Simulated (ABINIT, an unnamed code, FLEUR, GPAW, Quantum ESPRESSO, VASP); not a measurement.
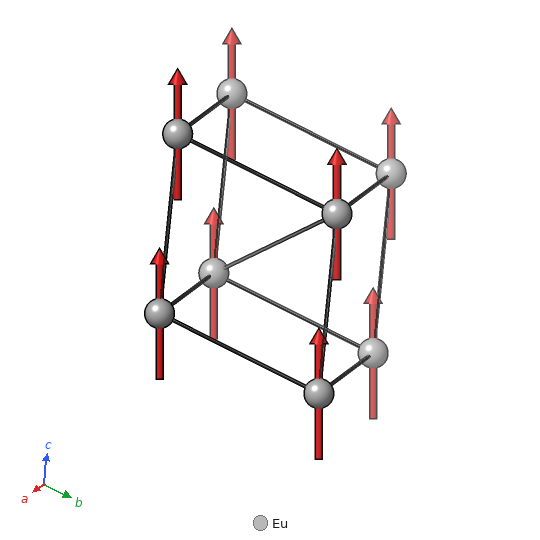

Eu, body-centred cubic (W type), space group Im-3m (No. 229), a = 4.606 Å, b = 4.606 Å, c = 4.606 Å, α = 90.00°, β = 90.00°, γ = 90.00°. The run's cell of 1 atom, with the site moments from Quantum ESPRESSO (SSSP 1.3 efficiency) as arrows (above 0.25 μB; red up, blue down). The cell is a structure as deposited in the Crystallography Open Database.

One fixed geometry in six programs or potential sets. Alike in all runs: functional PBE; k mesh 8 × 8 × 8 on the run's cell of 1 atom; occupations fermi-dirac, width 0.05 eV; collinear spin, ferromagnetic start; no spin-orbit coupling. All runs are metallic. A dash marks a pressure that wasn't computed or isn't reliable.

| program | pressure (GPa) | net moment (μB per cell of 1) |
| --- | --- | --- |
| Quantum ESPRESSO (SSSP 1.3 efficiency) | -2.0 | 7.38 |
| FLEUR (all-electron) | - | 7.36 |
| ABINIT (JTH PAW PBE v2.0) | -2.3 | 7.38 |
| unnamed-code LAPW (all-electron) | ? | ? |
| VASP (PBE potentials, release 64 Eu) | -1.8 | 7.37 |
| GPAW (PAW data 1.2.1) | -1.6 | 7.37 |

What does unnamed-code LAPW (all-electron) give?

Answer. A pressure of -1.5 GPa and a moment of 7.36 μB. The other rows span -2.3 to -1.6 GPa and 7.36 to 7.38 μB.

Is this cell larger or smaller than the equilibrium cell of this functional?

Answer. Larger: all pressures given are negative (-2.3 to -1.5 GPa), so its volume would shrink.

Plane-wave pressures hold the error of each finite cutoff. Each run keeps the magnetic state that it reached from a ferromagnetic start.

Notes on single rows: unnamed-code LAPW (all-electron): an open f shell can end in a state above the lowest; GPAW (PAW data 1.2.1): one-centre terms of the f shell are cut off.

Caveat: semilocal functionals without U treat localised f shells poorly, and where the shell is open runs can settle in different occupations.

How long it took:

- Quantum ESPRESSO: on 1 thread of an Intel Xeon Platinum 8488C (Sapphire Rapids), started by `OMP_NUM_THREADS=1 pw.x -in pw.in > pw.out`.
- FLEUR: on 1 thread of an Intel Xeon 6975P-C (Granite Rapids), started by `inpgen -f crystal.txt -profile fastHighL; fleur_MPI`.
- ABINIT: on 1 thread of an Arm Neoverse V1, started by `python run.py`.
- unnamed code: 6.3 s of wall time on 2 threads of an AMD EPYC 7R43 (Zen 3), started by `dft run input.yaml --threads 2 --pin off --max-ram 5120MiB --backend cpu --events-out ev --progress --plain --runs-dir out`.
- VASP: on 1 core of an Intel Xeon 6975P-C (Granite Rapids), started by `mpirun -np 1 vasp_std > vasp.out`.
- GPAW: on 1 thread of an Arm Neoverse V1, started by `OMP_NUM_THREADS=1 python run.py`.

Time is that of a single run on a shared host, so it is rough. A run may also have computed things that aren't shown. The unnamed code was a development build. The version of Quantum ESPRESSO was 7.5.
